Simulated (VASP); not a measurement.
## Energy of HfSiO4 along an even scaling of the cell

System: HfSiO4 (I4₁/amd, 12 atoms in the cell).
Method: Kohn-Sham DFT of a periodic cell, PBE, VASP PAW PBE potentials, recommended, no spin polarisation (VASP 6.6.1).

The 7 runs differ only in the geometry, by an even scaling of the cell at fixed fractional positions. The structure derives from an entry of the Crystallography Open Database.

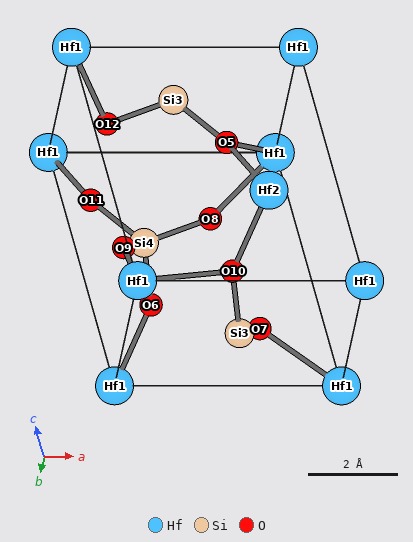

Figure 1. The structure of run 4 (ball-and-stick view of the cell of the calculation, seen at an oblique angle; atoms are numbered from 1 in the order of the input).

### INCAR of run 4
```
SYSTEM = HfSiO4
PREC = Accurate
ENCUT = 520
EDIFF = 1E-7
ISMEAR = -1
SIGMA = 0.05
LREAL = .False.
LASPH = .True.
NELM = 80
ALGO = Normal
ISIF = 2
LWAVE = .False.
LCHARG = .True.
GGA = PE
LELF = .True.
LVHAR = .True.
NBANDS = 50
```

### KPOINTS of run 4
```
Automatic mesh
0
Gamma
  6 6 6
  0 0 0
```

### POSCAR of run 4
```
HfSiO4
1.0
   -3.2862500000      3.2862500000      2.9816000000
    3.2862500000     -3.2862500000      2.9816000000
    3.2862500000      3.2862500000     -2.9816000000
Hf Si O
2 2 8
Direct
    0.0000000000      0.0000000000      0.0000000000
    0.7500000000      0.2500000000      0.5000000000
    0.5000000000      0.5000000000      0.0000000000
    0.2500000000      0.7500000000      0.5000000000
    0.6802000000      0.4957000000      0.8155000000
    0.2457000000      0.9302000000      0.3155000000
    0.6802000000      0.8647000000      0.1845000000
    0.6147000000      0.9302000000      0.6845000000
    0.0698000000      0.3853000000      0.3155000000
    0.5043000000      0.3198000000      0.1845000000
    0.0698000000      0.7543000000      0.6845000000
    0.1353000000      0.3198000000      0.8155000000
```

Command:
```bash
cat potpaw_PBE.64/Hf_pv/POTCAR potpaw_PBE.64/Si/POTCAR potpaw_PBE.64/O/POTCAR > POTCAR
mpirun -np 1 vasp_std > vasp.out
```

Run 6 has the same physical settings and fractional positions; its lattice vectors (Å) are:
```
  -3.329495    3.329495    3.020836
   3.329495   -3.329495    3.020836
   3.329495    3.329495   -3.020836
```

### Results, with one run withheld

```csv
run,volume per atom (Å³),"free energy per atom, from the lowest run given (meV)",pressure (GPa),gap on the mesh (eV)
1,10.089,63.79,24.00,5.71
2,10.304,35.85,17.30,5.61
3,10.519,16.45,11.26,5.51
4,10.733,4.74,5.80,5.41
5,10.948,0.00,0.88,5.31
6,11.163,?,?,?
7,11.377,8.74,−7.58,5.12
```

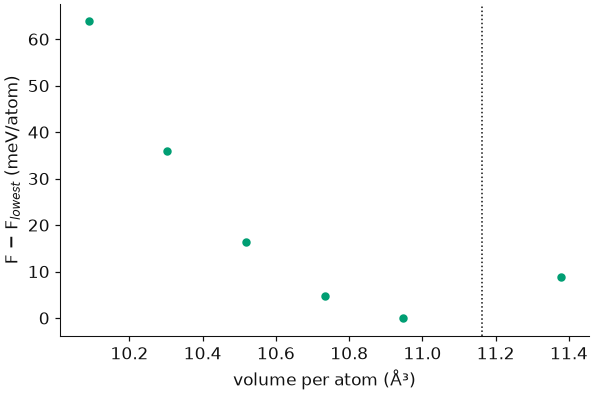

Figure 2. Free energy per atom of the runs given; the dotted line marks run 6.

Estimate the energy of run 6 from the others.

A cubic polynomial in V^(−2/3) (the Birch–Murnaghan form), fitted to the 6 runs given, misses them by at most 0.02 meV per atom. With x = V^(−2/3) − 0.20661 Å⁻², it reads F = 8.5264 + 3937 x + 4.4471e+05 x² + 79927 x³ (meV per atom). At run 6 it gives 1.53 meV per atom, and the run itself gives 1.53. The slope of the fit gives a pressure −dF/dV of −3.35 GPa there, and the run prints −3.57 GPa. The two needn't agree exactly: the fit is approximate, and the printed stress carries an error of its own. The fit has its minimum at 11.000 Å³ per atom, where V d²F/dV² gives 235 GPa. Cell shape and fractional positions are held, so this is the stiffness under even scaling; the relaxed bulk modulus wasn't computed. The gap on the mesh goes, without turning, from 5.71 eV in run 1 to 5.12 eV in run 7; run 6 has 5.21 eV. These are gaps of this functional on this mesh, which can miss the band edges; they aren't the measured gap.

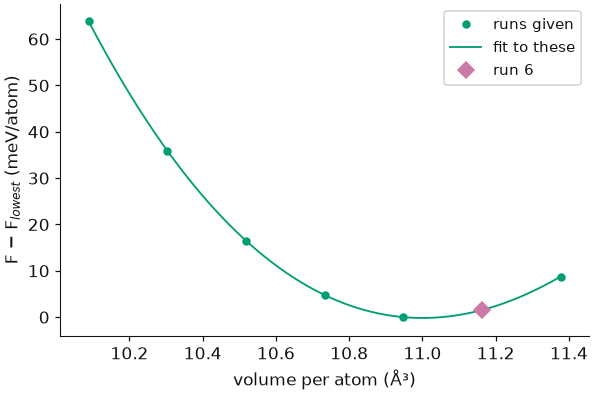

Figure 3. The fit and the withheld run.

### OSZICAR and lines of OUTCAR (run 6)
```
N       E                     dE             d eps       ncg     rms          rms(c)
DAV:   1     0.461463554888E+03    0.46146E+03   -0.42207E+04  3000   0.148E+03
DAV:   2    -0.958169987286E+02   -0.55728E+03   -0.54225E+03  3642   0.365E+02
DAV:   3    -0.125340843552E+03   -0.29524E+02   -0.29384E+02  3624   0.814E+01
DAV:   4    -0.125717891631E+03   -0.37705E+00   -0.37641E+00  3904   0.101E+01
DAV:   5    -0.125722796766E+03   -0.49051E-02   -0.49025E-02  3800   0.107E+00    0.661E+01
DAV:   6    -0.108723261392E+03    0.17000E+02   -0.69160E+01  3456   0.369E+01    0.547E+01
DAV:   7    -0.108668975766E+03    0.54286E-01   -0.34429E+00  3800   0.841E+00    0.395E+01
DAV:   8    -0.108695064179E+03   -0.26088E-01   -0.74434E-01  3720   0.491E+00    0.116E+01
DAV:   9    -0.108635740852E+03    0.59323E-01   -0.26493E-01  3438   0.255E+00    0.264E+00
DAV:  10    -0.108636249054E+03   -0.50820E-03   -0.12608E-02  3812   0.589E-01    0.569E-01
DAV:  11    -0.108636061488E+03    0.18757E-03   -0.12623E-03  3620   0.179E-01    0.220E-01
DAV:  12    -0.108636189038E+03   -0.12755E-03   -0.16616E-04  3664   0.610E-02    0.491E-02
DAV:  13    -0.108636217448E+03   -0.28410E-04   -0.33433E-05  3800   0.301E-02    0.503E-02
DAV:  14    -0.108636218034E+03   -0.58543E-06   -0.21662E-06  3568   0.727E-03    0.655E-03
DAV:  15    -0.108636218242E+03   -0.20884E-06   -0.53111E-07  3688   0.340E-03    0.200E-03
DAV:  16    -0.108636218303E+03   -0.61047E-07   -0.29800E-08  2112   0.916E-04
   1 F= -.10863622E+03 E0= -.10863622E+03  d E =-.772296E-11
[... from OUTCAR:]
  free energy    TOTEN  =      -108.63621830 eV
  energy without entropy =     -108.63621830  energy(sigma->0) =     -108.63621830
 E-fermi :   4.1471     XC(G=0): -10.8978     alpha+bet :-12.0376
  free  energy   TOTEN  =      -108.6362183035 eV
  energy  without entropy=     -108.6362183034  energy(sigma->0) =     -108.63621830
```

Notes: Spin–orbit coupling is left out, which matters for Hf.

Wall times with 12 atoms in the input: PBE equation of state (6 runs), 90 s to 2.1 min each; PBE single point, 2.1 min. They ran on one MPI rank of Intel Xeon 6975P-C (Granite Rapids). This isn't a like-for-like benchmark. The hosts were shared with other jobs.
